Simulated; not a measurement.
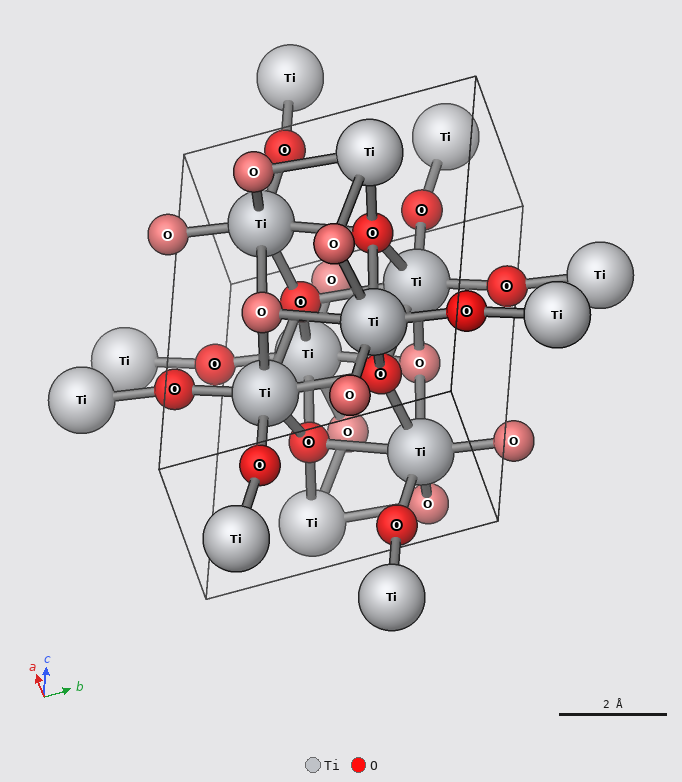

The input geometry (ball-and-stick view of the reduced cell, seen at an oblique angle; neighbours outside the cell are drawn fainter). An atom can appear more than once, as a periodic image. Near neighbours in the periodic cell (some may lie outside the picture): Ti has 6 O at 1.80 to 2.25 Å; O has 4 Ti at 1.95 to 2.25 Å; O has 2 Ti at 1.80 Å.

# Single-point calculation of TiO2

The run: single-point calculation of TiO2 (I4/m, 12 atoms in the cell). Method and program: DFT r2SCAN, scalar-relativistic, plane waves, PAW, no spin polarisation.

The structure derives from a Materials Project entry.

Input
```yaml
crystal:
  lattice:
    - [-4.3489027766, 4.3489027766, 1.8808798339]
    - [4.3489027766, -4.3489027766, 1.8808798339]
    - [4.3489027766, 4.3489027766, -1.8808798339]
  atoms:
    - { symbol: Ti, position: [0.2911432255, 0.001298515, 0.2924417406] }
    - { symbol: Ti, position: [0.001298515, 0.7088567745, 0.7101552895] }
    - { symbol: Ti, position: [0.998701485, 0.2911432255, 0.2898447105] }
    - { symbol: Ti, position: [0.7088567745, 0.998701485, 0.7075582594] }
    - { symbol: O, position: [0.4994795341, 0.151188583, 0.650668117] }
    - { symbol: O, position: [0.1605345299, 0.8402093603, 0.0007438902] }
    - { symbol: O, position: [0.151188583, 0.5005204659, 0.6517090489] }
    - { symbol: O, position: [0.1597906397, 0.1605345299, 0.3203251696] }
    - { symbol: O, position: [0.8402093603, 0.8394654701, 0.6796748304] }
    - { symbol: O, position: [0.848811417, 0.4994795341, 0.3482909511] }
    - { symbol: O, position: [0.8394654701, 0.1597906397, 0.9992561098] }
    - { symbol: O, position: [0.5005204659, 0.848811417, 0.349331883] }
basis:
  ecutwfc: 500
kpoints:
  mp_grid: { grid: [8, 8, 8] }
hamiltonian:
  xc: r2scan
scf:
  occupations: { method: gaussian, width: 0.02 }
output:
  forces: false
  stress: false
  eigenvalues: true
  eigenstates:
    kpoints:
      - [0.5, 0.5, 0.5]
      - [0.486157013, 0.513842987, 0.513842987]
      - [0.513842987, 0.486157013, 0.486157013]
      - [0.513842987, 0.486157013, 0.513842987]
      - [0.486157013, 0.513842987, 0.486157013]
      - [0.505987026, 0.505987026, 0.494012974]
      - [0.494012974, 0.494012974, 0.505987026]
      - [0.5, 0.5, 0.519576941]
      - [0.5, 0.5, 0.480423059]
      - [0.494444997, 0.514021937, 0.505555003]
      - [0.505555003, 0.485978063, 0.494444997]
      - [0.514021937, 0.494444997, 0.505555003]
      - [0.485978063, 0.505555003, 0.494444997]
      - [0.503456611, 0.503456611, 0.512527894]
      - [0.496543389, 0.496543389, 0.487472106]
      - [0.0, 0.0, 0.0]
      - [-0.013842987, 0.013842987, 0.013842987]
      - [0.013842987, -0.013842987, -0.013842987]
      - [0.013842987, -0.013842987, 0.013842987]
      - [-0.013842987, 0.013842987, -0.013842987]
      - [0.005987026, 0.005987026, -0.005987026]
      - [-0.005987026, -0.005987026, 0.005987026]
      - [0.0, 0.0, 0.019576941]
      - [0.0, 0.0, -0.019576941]
      - [-0.005555003, 0.014021937, 0.005555003]
      - [0.005555003, -0.014021937, -0.005555003]
      - [0.014021937, -0.005555003, 0.005555003]
      - [-0.014021937, 0.005555003, -0.005555003]
      - [0.003456611, 0.003456611, 0.012527894]
      - [-0.003456611, -0.003456611, -0.012527894]
    e_range: [-3.588578, 3.588578]
checkpoint:
  read: start.run
  write: ck
  compress: false
  write_wavefunctions: false
  write_every: 100000
```

Launched with:
```bash
dft run input.yaml --threads 2 --pin off --max-ram 5120MiB --backend cpu --events-out ev --progress --plain --runs-dir out
```

The program's output
```
Engine: dft, aarch64-unknown-linux-gnu
Pseudopotentials: kind: paw
Pseudopotential: Ti, paw, valence charge 12, recommended cutoff 500 eV (meta_gga), Ti.paw
Pseudopotential: O, paw, valence charge 6, recommended cutoff 500 eV (meta_gga), O.paw
Functional definition: r2SCAN
  parameter k0 = 0.174
  parameter k1 = 0.065
  parameter a1 = 4.9479
  exchange = r2scan_x(k0 = k0, k1 = k1, a1 = a1)
  correlation = r2scan_c
Crystal: 12 atoms, lattice volume = 142.292 Å³
Basis set: ecut = 500 eV, 3623 PW (Γ), exchange–correlation on 192×192×192 points (64 copies of the dense FFT grid, shifted against one another)
Bands: 60, of which v1, the nominal top of the filled ones, is band 48 counted from 1 (47 counted from 0)
Symmetry: 8 space group operations
Space group: I4/m (ITA 87), of the structure as read, at distance tolerance 5.2e-5 Å
k-points: 78 of 512
Non-local potential: Ti, projectors of the file, l = 0: 3, l = 1: 2, l = 2: 3, l = 3: 1
Non-local potential: O, projectors of the file, l = 0: 2, l = 1: 2, l = 2: 1
PAW form: soft (Blöchl's): semilocal exchange-correlation on the pseudo side does not see the compensation charge
PAW frozen core: Ti, regenerated for the run's functional (the file was generated under x = pbe(κ = 0.804, μ = 0.2195149727645171), c = pbe(β = 0.06672455060314922))
PAW frozen core: O, regenerated for the run's functional (the file was generated under x = pbe(κ = 0.804, μ = 0.2195149727645171), c = pbe(β = 0.06672455060314922))
PAW one-centre angular grid: Ti, 590 points (default); XC on 160 Gauss nodes
PAW one-centre angular grid: O, 302 points (default); XC on 160 Gauss nodes
Initial density: read from a saved state, or passed on in memory by an earlier SCF of this step, an earlier step, the calling program or the single point that the run made first
Stability of the state it starts from, as read at its close in the unpolarized treatment: not read negative (Ritz values of 1 − χ₀K, real part plus size of imaginary part, from 0.96 to 1.1, by its mixing steps under the symmetry group of the SCF that read it)
Initial wavefunctions: pseudopotential atomic-orbital guess
Functional: x = r2scan, c = r2scan; τ floored in thin density (d = 2e-4 eV/Å³)
iter 1 solved again at ethr=1.81e-8 eV; its pass at ethr=3.10e-3 eV (dr2=1.74e-5 eV) is discarded
SCF iter   1: F=—  HF=-14584.798908 eV  |F-HF|=—  |Δ(HF+E_count)|=         —  Δρ=2.28e-6  dr2=1.29e-8  dr2_τ=4.81e-10  ethr=1.81e-8  ⟨swp⟩=4.4  Hψ=33181  notcnv=0
preconditioner: auto → Resta (q_TF=auto, 2.555 Å⁻¹)  ε∞=6.6  [insulator: Δε(μ)=2.089 eV  Ē_g=10.515 eV  σ=0.020 eV  W_gap=1.00  n_scr=44 (ndim 8)  ℏωp=24.9 eV  f_vac=0.122  D(μ)=0.00/eV (n_scr^D=0)  ε∞_Penn≈6.6]
SCF iter   2: F=-14584.798908 eV  HF=-14584.798908 eV  |F-HF|=4.42e-9  |Δ(HF+E_count)|=   2.40e-9  Δρ=1.47e-6  dr2=5.65e-9  dr2_τ=4.14e-10  ethr=1.34e-11  ⟨swp⟩=6.0  Hψ=14159  notcnv=0
SCF 1 converged in 2 iterations: F = -14584.798908 eV  dr2 = 5.65e-9
  greatest PAW one-centre occupation: 1.000 electrons in one spin orbital (limit 2), on the Ti atom at site 3 (counted from 0), in its partial waves of l = 1
NSCF: frozen V_eff on 30 k-points
SCF converged after 2 iterations
Free energy (F): -14584.798908 eV
Harris-Foulkes:  -14584.798908 eV  (|F-HF|=4.42e-9)
Internal energy: -14584.798908 eV  (E = F + TS)
E sigma→0 (E₀):  -14584.798908 eV
Fermi energy:    7.521939 eV
--- Per-component energies (eV) ---
  E_band       = -1061.733292
  E_kinetic    = 2502.757100
  E_local      = -7920.049223  (includes V_loc(G=0)·N_el)
  E_nonlocal   = 386.472541
  E_hartree    = 3130.788055
  E_xc         = -964.074001
  E_vxc        = -1385.236851  (∫ρ·V_xc dr)
  E_paw        = -5496.836736  (= ΣΔE_a)
  E_vpaw       = -999.366428  (= ΣTr[D̂ρ^β])
  E_aug_tail   = 0.008568  (compensation charges beyond the density's cutoff)
  E_vtau       = 92.108006  (kinetic-family band-sum trace: ∫τ·v_τ [+ j·A + Jᵃ·Aᵃ] dr)
  E_ewald      = -6222.595857
  E_core_change = -1.269356  (= ΣΔE_core)
  E_smearing   = -0.000000  (= −TS)
  E_closure    = -0.000000  (closes the sum)
  Σ components = -14584.798908   (vs F -14584.798908, Δ=0.00e0)
--- Band table (eV; the first three rows and the last of 78) ---
  k-point 0: bands = ["-52.0463", "-52.0274", "-52.0274", "-52.0114", "-27.4410", "-27.4128", "-27.3975", "-27.3975", "-27.2249", "-27.2223", "-27.1932", "-27.1932", "-27.1799", "-27.1799", "-27.1626", "-27.1382", "-12.3790", "-11.4645", "-11.4645", "-11.1976", "-10.8057", "-10.7368", "-10.5033", "-10.5033", "1.7778", "2.0893", "2.2858", "2.5011", "2.5011", "2.6646", "3.2181", "3.2597", "3.6665", "3.6665", "3.7295", "3.7295", "4.3763", "4.3763", "4.5430", "4.7804", "5.0138", "5.0138", "5.0358", "5.3466", "5.5317", "5.5317", "5.5717", "5.7736", "8.5662", "9.9724", "9.9724", "9.9742", "10.3340", "10.3340", "10.8589", "11.1791", "11.4941", "11.6611", "11.6611", "11.7528"]
  k-point 1: bands = ["-52.0460", "-52.0278", "-52.0271", "-52.0117", "-27.4375", "-27.4109", "-27.3948", "-27.3903", "-27.2269", "-27.2255", "-27.2016", "-27.1927", "-27.1805", "-27.1792", "-27.1660", "-27.1375", "-12.3647", "-11.4680", "-11.4538", "-11.1989", "-10.8133", "-10.7473", "-10.5123", "-10.4986", "1.7955", "2.0878", "2.2076", "2.4858", "2.6498", "2.6624", "3.1524", "3.1817", "3.6895", "3.7136", "3.7334", "3.8267", "4.3649", "4.3715", "4.4812", "4.8027", "4.9365", "5.0421", "5.0618", "5.3428", "5.4521", "5.5249", "5.5711", "5.8179", "8.6272", "9.8915", "9.9367", "10.0022", "10.3349", "10.4542", "10.8327", "11.2477", "11.4302", "11.6597", "11.6657", "11.7767"]
  k-point 2: bands = ["-52.0452", "-52.0286", "-52.0264", "-52.0125", "-27.4307", "-27.4096", "-27.3802", "-27.3698", "-27.2420", "-27.2270", "-27.2254", "-27.1913", "-27.1819", "-27.1777", "-27.1735", "-27.1361", "-12.3286", "-11.4776", "-11.4269", "-11.2022", "-10.8416", "-10.7607", "-10.5350", "-10.4897", "1.8415", "2.0842", "2.1379", "2.4465", "2.6597", "2.9047", "3.0174", "3.0893", "3.6771", "3.7431", "3.7433", "4.0902", "4.3373", "4.3612", "4.3649", "4.7572", "4.8521", "5.0600", "5.1412", "5.3151", "5.3321", "5.5139", "5.5685", "5.8473", "8.7975", "9.7729", "9.8234", "10.0832", "10.3781", "10.6689", "10.7741", "11.2897", "11.3932", "11.6593", "11.6736", "11.8114"]
  k-point 77: bands = ["-52.0415", "-52.0275", "-52.0275", "-52.0161", "-27.3398", "-27.3398", "-27.3359", "-27.3241", "-27.3174", "-27.2589", "-27.2570", "-27.2570", "-27.2331", "-27.1796", "-27.1796", "-27.1304", "-12.1725", "-11.4043", "-11.4043", "-11.2200", "-10.8640", "-10.8640", "-10.6959", "-10.4620", "2.0005", "2.0679", "2.1716", "2.3744", "2.3744", "2.9393", "3.4551", "3.5282", "3.6552", "3.6552", "3.9041", "3.9041", "4.1590", "4.3919", "4.3919", "4.4204", "4.7843", "4.9265", "5.1139", "5.1139", "5.2336", "5.3430", "5.3430", "6.4777", "9.8054", "9.8054", "9.8493", "10.0133", "10.4160", "10.5842", "10.7124", "10.7124", "11.5790", "11.6108", "11.6108", "11.9084"]
```

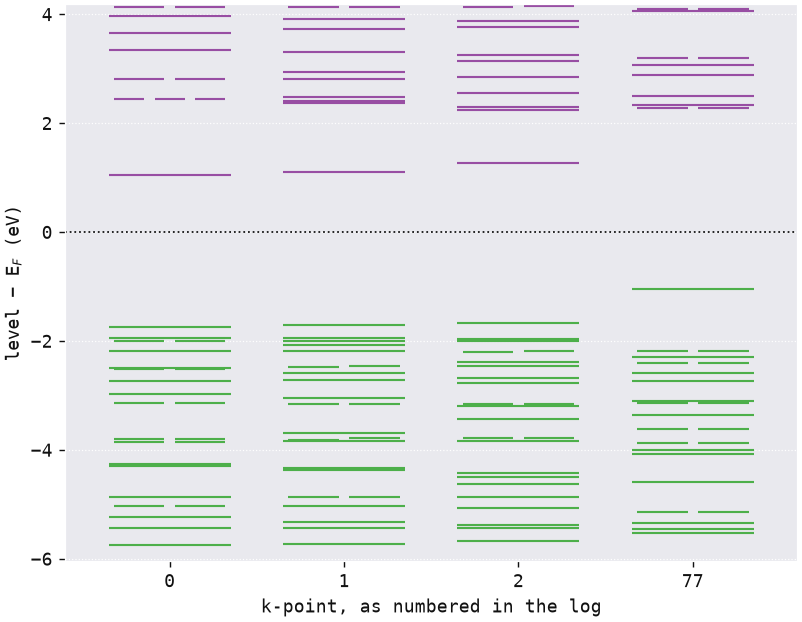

Kohn–Sham levels near the Fermi level (dotted) at the few k-points that the log prints; levels within 0.02 eV of each other stand side by side. Among these points the highest filled and lowest empty levels are 2.09 eV apart, which is the gap on the mesh.

Summary

| quantity | value |
| --- | --- |
| outcome | converged |
| space group (tolerance 0.01 Å) | I4/m (87) |
| electrons treated | 96 |
| free energy | −14584.7989 eV |
| Fermi energy | 7.522 eV |
| gap on the k-point mesh | 2.09 eV |
| hardware | 2 threads of Arm Neoverse V1, 24 GiB of memory available, shared host |
| wall time | 42 s (CPU time 83 s) |
| peak memory | 1.2 GiB |
